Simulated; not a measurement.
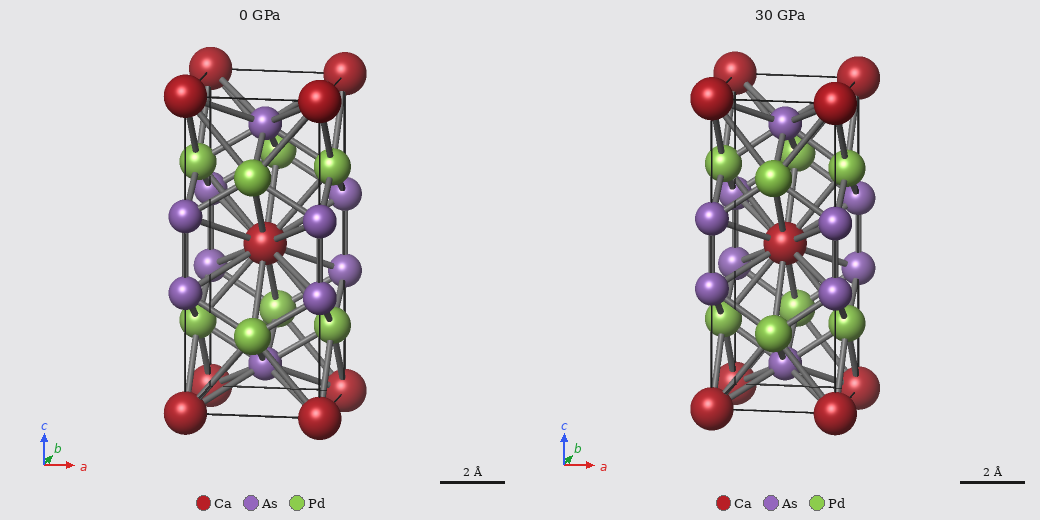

CaAs₂Pd₂, ThCr₂Si₂ type, space group I4/mmm (No. 139), relaxed (cell and atoms) under a series of hydrostatic pressures; the conventional cell is drawn at the lowest and the highest, to one scale (sticks follow a distance rule). The start was a structure listed in the Materials Project.

Alike in all runs: unnamed code; functional PBEsol; potentials built-in PAW; cutoff 420 eV; k mesh 9 × 9 × 9 on the run's cell of 5 atoms; occupations fermi-dirac, width 0.05 eV; no spin polarisation; no spin-orbit coupling.

```tsv
pressure (GPa)	volume (Å³/atom)	a (Å)	c (Å)
0.0	18.525	4.276	10.130
2.0	?	?	?
5.0	17.704	4.196	10.053
10.0	17.052	4.128	10.007
20.0	16.049	4.016	9.951
30.0	15.287	3.927	9.915
```

Fit a third-order Birch-Murnaghan equation to the rows given and use it to fill in the volume that is left out.

Answer. The fit gives V0 = 18.52 Å³/atom, B0 = 99.8 GPa and B0′ = 4.6, which puts the volume at 2.0 GPa at 18.17 Å³/atom. The run gave volume 18.172 Å³/atom; a 4.242 Å; c 10.096 Å.

Which axis yields most up to 30 GPa?

Answer. The a axis: a −8.2 %, c −2.1 %, against −17.5 % in volume.

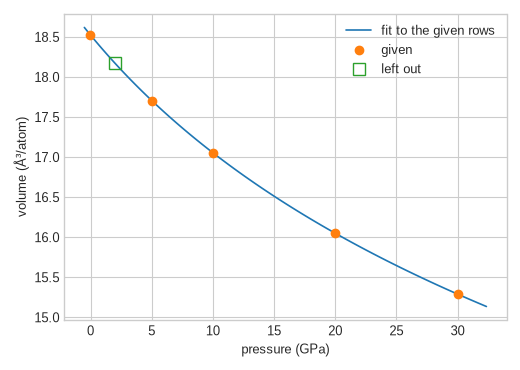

Volume against pressure, with the fit. The structure was kept in its own symmetry, so a change to another phase within this range wouldn't be seen.

Caveat: the plane-wave basis is chosen anew once the cell has moved, so the energies of steps on either side of that aren't comparable.

Time and hardware: 6 timed runs behind this (PBEsol cell relaxation; inputs of 5 atoms) needed 85 s to 2.2 min of wall time each (median 1.8 min), on one thread of Intel Xeon at 2.3 GHz. Launch command: `dft run input.yaml --threads 1 --pin off --max-ram 3584MiB --backend cpu --events-out ev --progress --plain --runs-dir out`. The hosts were shared with other jobs. The program was a development build.
